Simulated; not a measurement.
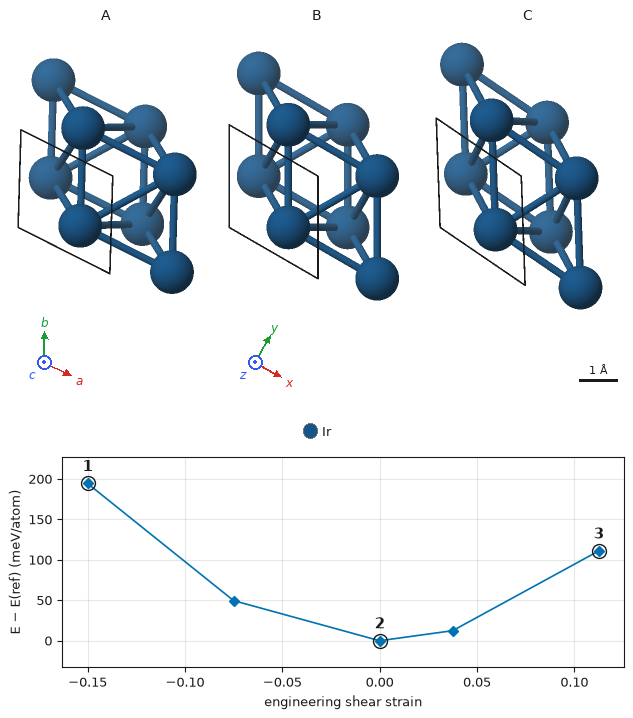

Energy scan for a crystal of Ir (P6_3/mmc), in which the cell is strained in shear in the xy plane, with the atoms kept at their fractional coordinates. x, y and z are the Cartesian axes of the input. The frames are shuffled; the numbered points of the plot belong to them. The picture is a ball-and-stick view of the cell of the calculation, repeated 2 × 2 × 1 with one cell outlined, seen along the c axis.

These are results of DFT r2SCAN, scalar-relativistic, plane waves, PAW, not measurements. Settings: plane-wave cutoff 500 eV; k-point mesh 18 × 18 × 12; occupations gaussian; smearing width 0.15 eV; no spin polarisation. Energies (free energies at the smearing named) are counted from the cell as listed in its source, which wasn't relaxed.

Match the frames to the points.

Answer. Point 1 is frame C (the strain −0.15, 194.4 meV/atom); 2 is frame B (the strain 0.00, 0.0 meV/atom); 3 is frame A (the strain 0.1125, 111.0 meV/atom). The lowest computed point lies at the strain 0.00 (0.0 meV/atom). The unrelaxed reference is under a pressure of −8.8 GPa. The distortion takes the space group from P6_3/mmc to P2_1/m. At the strain −0.15 the cell of the drawing goes a 2.751 → 2.759 Å, b 2.751 → 2.932 Å, γ 120.0° → 126.3°.

Run times: 5 of the runs behind this (r2SCAN single point; inputs of 2 atoms) needed 13 to 80 s of wall time each (median 60 s), on one thread of AMD EPYC 7R43 (Zen 3). Launch command: `dft run input.yaml --threads 1 --pin off --max-ram 2560MiB --backend cpu --events-out ev --progress --plain --runs-dir out`. The hosts were shared with other jobs. The program was a development build.
